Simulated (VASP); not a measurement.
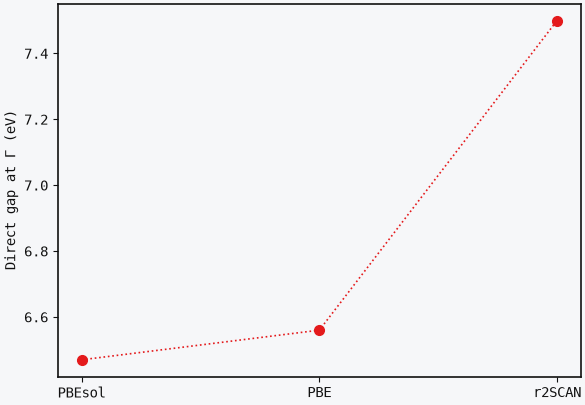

Direct gap at Γ, by several methods on one cell of cubic perovskite-type NaMgF₃, space group Pm-3m, 5 atoms in the cell; cubic a = 3.897 Å. All runs are without spin-orbit coupling and carry no moments. The smallest gap is indirect or lies off these points.

### How do the methods rank at Γ?

From low to high: PBEsol 6.47, PBE 6.56, r2SCAN 7.50 eV.

```csv
method,program,Γ (eV)
PBEsol,VASP,6.47
PBE,VASP,6.56
r2SCAN,VASP,7.50
```

Settings. PBEsol: VASP PAW PBE potentials, release 64 (Mg, Na_pv, F), 7×7×7 k mesh, 520 eV cutoff, Fermi-Dirac smearing of 0.05 eV (VASP). PBE: VASP PAW PBE potentials, release 64 (Mg, Na_pv, F), 7×7×7 k mesh, 520 eV cutoff, Fermi-Dirac smearing of 0.05 eV (VASP). r2SCAN: VASP PAW PBE potentials, release 64 (Mg, Na_pv, F), 6×6×6 k mesh, 520 eV cutoff, Gaussian smearing of 0.02 eV (VASP).

LDA, GGA and most meta-GGA functionals understate gaps. NaMgF3 is cubic only at high temperature; at room temperature it is distorted. PBEsol and r2SCAN: the PAW data sets were made with another functional. Over all k points computed the smallest gap is 6.04 eV in PBEsol, 6.14 eV in PBE and 7.04 eV in r2SCAN, and a mesh with an odd division can miss a smaller one.

Wall times with 5 atoms in the input: PBEsol equation of state, 15 s on 2 MPI ranks of AMD EPYC 7R13 (Zen 3); PBE equation of state, 34 s on one MPI rank of Intel Xeon Platinum 8488C (Sapphire Rapids); r2SCAN equation of state, 39 s on 2 MPI ranks of Intel Xeon Platinum 8488C (Sapphire Rapids). This isn't a like-for-like benchmark. The hosts were shared with other jobs.
